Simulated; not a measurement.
Read the following structure.

```cif
data_structure
_symmetry_space_group_name_H-M 'R -3 m :H'
_symmetry_Int_Tables_number 166
_cell_length_a 3.0178
_cell_length_b 3.0178
_cell_length_c 17.0948
_cell_angle_alpha 90.000
_cell_angle_beta 90.000
_cell_angle_gamma 120.000
_cell_volume 134.83
loop_
_atom_site_label
_atom_site_type_symbol
_atom_site_symmetry_multiplicity
_atom_site_Wyckoff_symbol
_atom_site_fract_x
_atom_site_fract_y
_atom_site_fract_z
_atom_site_occupancy
W1 W 3 a 0.00000 0.00000 0.00000 1
N1 N 6 c 0.00000 0.00000 0.27251 1
```

**What would you see if this were drawn?**

The stoichiometry is WN$_{2}$. The lattice is rhombohedral (trigonal R) and the space group R-3m (No. 166). Among the common structure types it is cadmium chloride (CdCl₂) type. One cell contains 3 W, 6 N, 9 atoms in all. W is linked to six N in a distorted octahedral arrangement at 2.03 Å. The N atoms are each bonded to three W in a trigonal pyramidal arrangement at 2.03 Å. Some metal-metal contacts may not be counted. The contacts within bonding distance build WN2 layers parallel to (001).

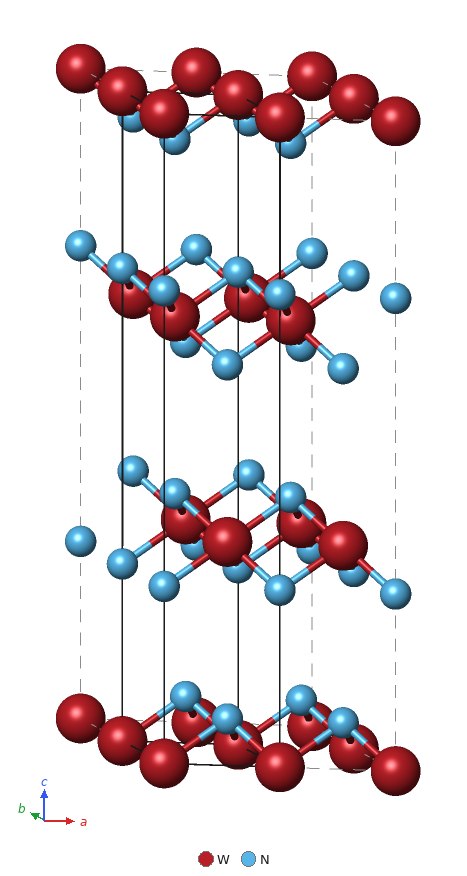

We look at a ball-and-stick model of the crystal slightly off an axis. The solid frame is a single conventional unit cell within a 2×2×1 block. Colours: tungsten red, nitrogen blue.

Provenance: a structure as deposited in the Crystallography Open Database. Atoms and cell were optimised with DFT PBE, scalar-relativistic, plane waves, PAW.

Time and hardware: a run of the PBE cell relaxation behind this (3 atoms in its input) took 3.5 min of wall time on one thread of Intel Xeon at 2.5 GHz (Skylake/Cascade Lake), with a peak memory of 0.45 GiB. Command: `dft run input.yaml --threads 1 --pin off --max-ram 2560MiB --backend cpu --events-out ev --progress --plain --runs-dir out`. The host was shared, so the time is rough. The program was a development build.
